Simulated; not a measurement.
A series of calculations on ZrCl₂

**1. Relaxation**

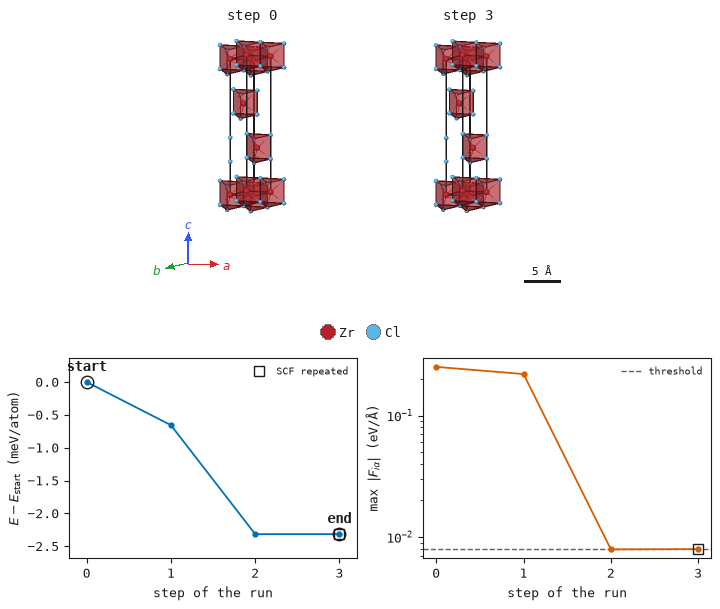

First and last geometry of a relaxation of a crystal of ZrCl₂ (set up in R3m), with the history of the run. A polyhedral model of the cell of the calculation, seen from a free direction.

Case: equal strain along all axes, cell held, atoms relaxed: +1.0 %.

Computed with an electronic-structure code, DFT PBE+D3(BJ), scalar-relativistic, plane waves, PAW. (plane-wave cutoff 420 eV; k-point mesh 9 × 9 × 2; occupations gaussian; smearing width 0.02 eV; no spin polarisation; atoms relaxed in a fixed cell; force threshold 0.008 eV/Å; at most 40 steps)

> Did the run converge, and what did it change?

It converged. The largest moves, 0.028 Å, are those of Cl atoms. Zr stays in place. The lattice vectors keep their values. Some distances before and after: Cl–Zr 2.620 → 2.601 Å. The space group stays R3m (No. 160). After 2 accepted moves (3 points after the start) the energy has fallen by 2.3 meV per atom. Largest force component: 0.25 eV/Å at the start, 0.0079 eV/Å at the end. 1 step only repeated the SCF at the same geometry. The run took roughly 60 core-seconds on a shared host.

**2. Relaxation**

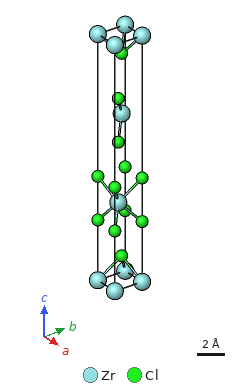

Starting structure of crystalline ZrCl₂ (set up in R3m). The picture is a ball-and-stick view of the cell of the calculation, seen slightly off an axis.

Case: equal strain along all axes, cell held, atoms relaxed: -1.0 %.

All numbers below come from DFT PBE+D3(BJ), scalar-relativistic, plane waves, PAW.

Input file:
```yaml
crystal:
  lattice:
    - [3.3409710641, 0.0, 0.0]
    - [-1.6704855321, 2.8933658149, 0.0]
    - [0.0, 0.0, 19.1069769236]
  atoms:
    - { symbol: Zr, position: [0.0, 0.0, 0.0001040609] }
    - { symbol: Zr, position: [0.6666666667, 0.3333333333, 0.3334373943] }
    - { symbol: Zr, position: [0.3333333333, 0.6666666667, 0.6667707276] }
    - { symbol: Cl, position: [0.3333333333, 0.6666666667, 0.088805376] }
    - { symbol: Cl, position: [0.0, 0.0, 0.2447572297] }
    - { symbol: Cl, position: [0.0, 0.0, 0.4221387093] }
    - { symbol: Cl, position: [0.6666666667, 0.3333333333, 0.5780905631] }
    - { symbol: Cl, position: [0.6666666667, 0.3333333333, 0.7554720427] }
    - { symbol: Cl, position: [0.3333333333, 0.6666666667, 0.9114238964] }
basis:
  ecutwfc: 420
kpoints:
  mp_grid: { grid: [9, 9, 2] }
hamiltonian:
  xc: pbe
  dispersion: d3bj
scf:
  occupations: { method: gaussian, width: 0.02 }
output:
  forces: true
  stress: true
  eigenvalues: true
relax:
  adjacent_minimum: "off"
  f_tol: 0.008
  max_steps: 40
```

### What does the optimiser find from here?

The energy falls by 2.4 meV per atom in 2 accepted moves (3 points after the start). The largest force component goes from 0.28 to 0.0064 eV/Å. 1 step only repeated the SCF at the same geometry. The largest moves, 0.026 Å, are those of Cl4, Cl5, Cl6, Cl7, Cl8 and Cl9. Cl9 goes along −c. Zr stays in place. The cell doesn't change. Near-neighbour distances that change, for instance: Zr1–Cl4 2.568 → 2.585 Å. The space group stays R3m (No. 160). The run took of the order of 50 core-seconds on a shared host.

History of the run:

| step | E − E(0), meV/atom | largest force component, eV/Å | note |
| --- | --- | --- | --- |
| 0 | 0.00 | 0.2781 |  |
| 1 | -1.51 | 0.1680 |  |
| 2 | -2.44 | 0.0063 |  |
| 3 | -2.44 | 0.0064 | same geometry, SCF repeated |

**3. A change**

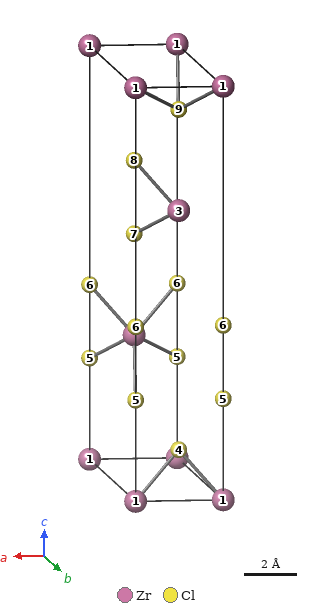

The starting point is a crystal of ZrCl$_{2}$ (set up in R3m). A ball-and-stick model of the cell of the calculation, seen from a free direction.

Level of theory: DFT PBE+D3(BJ), scalar-relativistic, plane waves, PAW. (plane-wave cutoff 420 eV; k-point mesh 9 × 9 × 2; occupations gaussian; smearing width 0.02 eV; no spin polarisation)

Now this is done to it. Equal strain along all axes, +2.0 %, is applied. The cell is then held and the atoms relaxed.

Input
```yaml
crystal:
  lattice:
    - [3.4422126115, 0.0, 0.0]
    - [-1.7211063058, 2.9810435668, 0.0]
    - [0.0, 0.0, 19.6859762243]
  atoms:
    - { symbol: Zr, position: [0.0, 0.0, 0.0001083914] }
    - { symbol: Zr, position: [0.6666666667, 0.3333333333, 0.3334417248] }
    - { symbol: Zr, position: [0.3333333333, 0.6666666667, 0.6667750581] }
    - { symbol: Cl, position: [0.3333333333, 0.6666666667, 0.0873513027] }
    - { symbol: Cl, position: [0.0, 0.0, 0.2462069725] }
    - { symbol: Cl, position: [0.0, 0.0, 0.420684636] }
    - { symbol: Cl, position: [0.6666666667, 0.3333333333, 0.5795403059] }
    - { symbol: Cl, position: [0.6666666667, 0.3333333333, 0.7540179694] }
    - { symbol: Cl, position: [0.3333333333, 0.6666666667, 0.9128736392] }
basis:
  ecutwfc: 420
kpoints:
  mp_grid: { grid: [9, 9, 2] }
hamiltonian:
  xc: pbe
  dispersion: d3bj
scf:
  occupations: { method: gaussian, width: 0.02 }
output:
  forces: true
  stress: true
  eigenvalues: true
relax:
  adjacent_minimum: "off"
  f_tol: 0.008
  max_steps: 40
```

What is the effect?

It costs 9.9 meV per atom. The pressure goes from 0.0 to −2.3 GPa. The principal stresses (compression positive) are −0.8 GPa along c and −3.0 GPa across it. Cell: a = b 3.375 → 3.442 Å (+2.0 %), c 19.300 → 19.686 Å (+2.0 %). Volume +6.1 %. The largest moves relative to the cell, 0.056 Å, are those of Cl4, Cl5, Cl6, Cl7, Cl8 and Cl9. Cl8 goes along −c. Zr stays in place. Among the bonded contacts that change: Cl–Zr 2.594 → 2.609 Å. The space group stays R3m (No. 160).

The changed structure in the same view:

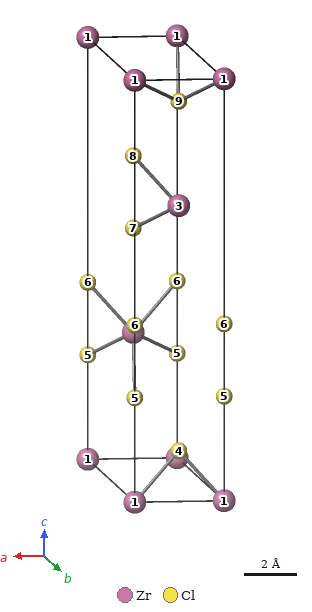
